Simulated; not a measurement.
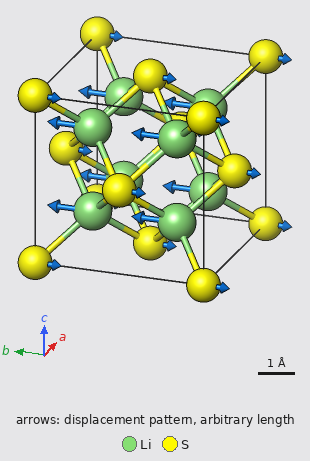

Lattice vibrations of a crystal of Li$_{2}$S relaxed at 25 GPa, at the zone centre. The optical levels lie at 549 (×3), 566 (×3) cm⁻¹. One mode is drawn. The blue arrows give the relative displacements of the atoms. A ball-and-stick model of the conventional cell (4 times the calculation's cell), seen from a free direction. Lengths and directions refer to the drawn axes.

Computed with DFT PBEsol, scalar-relativistic, plane waves, PAW. Settings: plane-wave cutoff 420 eV; k-point mesh 8 × 8 × 8; occupations fixed; target pressure 25 GPa; no spin polarisation.

Frequencies are those without the non-analytic (LO–TO) term.

> Which of these frequencies is the drawn mode's?

The level at 549 cm⁻¹. This is the T₁u mode (triply degenerate; one member of the set is drawn), the lowest optical level, infrared-active by symmetry. The Li sublattice moves against the S sublattice, along b; the kinetic energy is shared as Li 70 %, S 30 %. Its infrared intensity is 18 (D/Å)²/amu for the set. The value is the transverse one; the longitudinal partner lies at 625 cm⁻¹.

Cost: the PBEsol phonon run behind this took 43 s of wall time on one thread (processor not recorded). Launch command: `dft run input.yaml --threads 1 --pin off --max-ram 1228MiB --backend cpu --events-out ev --progress --plain --runs-dir out`. The program was a development build.
